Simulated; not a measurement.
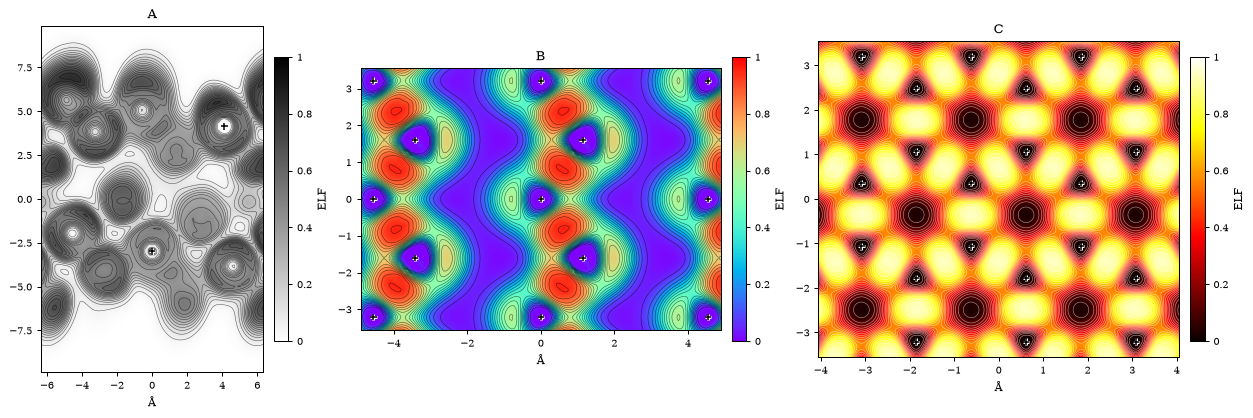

The ELF of 3 systems, each on a plane through atoms (crosses mark nuclei in the plane).

The calculation used DFT PBE, scalar-relativistic, plane waves, PAW.

System 1: C, the (001) plane of the conventional cell. Space group R-3m; a cell that goes back to a database of computed crystals (as listed there, or changed since), not necessarily the ambient phase.

```
C
1.0
     2.46659    0.00000    0.00000
    -1.23330    2.13613    0.00000
     0.00000    0.00000   53.80696
C
24
Direct
  0.00000 0.00000 0.04083
  0.66667 0.33333 0.37416
  0.33333 0.66667 0.70750
  0.66667 0.33333 0.20999
  0.33333 0.66667 0.54332
  0.00000 0.00000 0.87666
  0.66667 0.33333 0.12334
  0.33333 0.66667 0.45668
  0.00000 0.00000 0.79001
  0.00000 0.00000 0.12334
  0.66667 0.33333 0.45668
  0.33333 0.66667 0.79001
  0.66667 0.33333 0.29250
  0.33333 0.66667 0.62584
  0.00000 0.00000 0.95917
  0.33333 0.66667 0.04083
  0.00000 0.00000 0.37416
  0.66667 0.33333 0.70750
  0.00000 0.00000 0.20999
  0.66667 0.33333 0.54332
  0.33333 0.66667 0.87666
  0.33333 0.66667 0.29250
  0.00000 0.00000 0.62584
  0.66667 0.33333 0.95917
```

System 2: Bi3Te5 (slab), the (110) plane of the calculation cell, a cut from vacuum to vacuum. 

```
CELL_PARAMETERS angstrom
4.47153 0.00000 0.00000
-2.23577 9.92045 0.00000
0.00000 0.00000 26.51861
ATOMIC_POSITIONS crystal
Te 0.13003 0.26322 0.28568
Bi 0.81945 0.64064 0.30905
Te 0.52846 0.05886 0.34386
Te 0.23217 0.46657 0.35587
Bi 0.93610 0.87467 0.38726
Te 0.63614 0.27323 0.42613
Bi 0.34123 0.68269 0.45853
Te 0.04125 0.08105 0.49729
Te 0.75066 0.50277 0.50270
Bi 0.45068 0.90113 0.54146
Te 0.15578 0.31060 0.57386
Bi 0.85580 0.70915 0.61274
Te 0.55974 0.11725 0.64412
Te 0.26345 0.52496 0.65613
Bi 0.97246 0.94318 0.69094
Te 0.66188 0.32059 0.71431
```

System 3: BP, the (110) plane of the conventional cell. Space group F-43m; a cell that goes back to a database of computed crystals (as listed there, or changed since), not necessarily the ambient phase.

### Which map belongs to which system?

Panel A is system 2, Bi3Te5: the plane holds Bi and Te. Panel B is system 3, BP: the plane holds B and P. B–P (1.97 Å): the ELF peaks at about 0.95 between the atoms; a shared electron pair. Panel C is system 1, C: the plane holds C. C–C (1.42 Å): the ELF peaks at about 0.95 between the atoms.

Wall-clock times: PBE cell relaxation (2 runs, 2 to 8 atoms), 1.9 s to 6 min each on 4 threads; PBE relaxation (16 atoms), 61 min on 2 threads. They ran on various Arm Neoverse and Intel Xeon processors. Launch command of the longest: `dft run input.yaml --threads 2 --pin off --max-ram 5120MiB --backend cpu --events-out ev --progress --plain --runs-dir out`. Each time covers all that its run computed. The hosts were shared with other jobs. The program was a development build.
